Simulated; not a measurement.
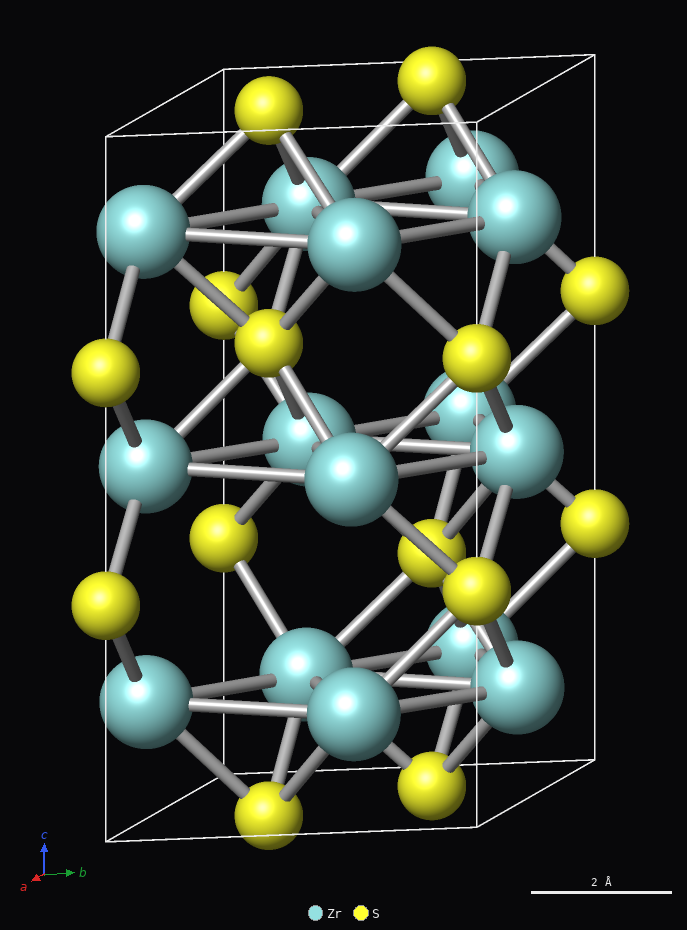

Shown here is a ball-and-stick view of the crystal, taken slightly off an axis. The wireframe shows the conventional unit cell. Cell: a = 5.443 Å, b = 5.443 Å, c = 10.304 Å, α = 90.00°, β = 90.00°, γ = 120.00°.

The stoichiometry is Zr3S2. Space group R32 (No. 155), lattice rhombohedral (trigonal R). Atoms per cell: 15 (9 Zr, 6 S). The numbers of neighbours within bonding distance are Zr 10 and S 6. Some metal-metal contacts may not be counted.

The model was built from a structure listed in the Materials Project. The cell was then strained or its atoms displaced on purpose. The program was used for an electronic-structure calculation on it.

At this level of theory the run's own cell isn't at rest (compressed, at 16 GPa), so its distances can differ from those at equilibrium, the more so the softer the solid.

Cost: the PBEsol single point behind this (5 atoms in its input) needed 9.4 s of wall time on 2 threads of Intel Xeon 6975P-C (Granite Rapids), with a peak memory of 0.69 GiB. The host was shared, so the time is rough. The program was a development build.
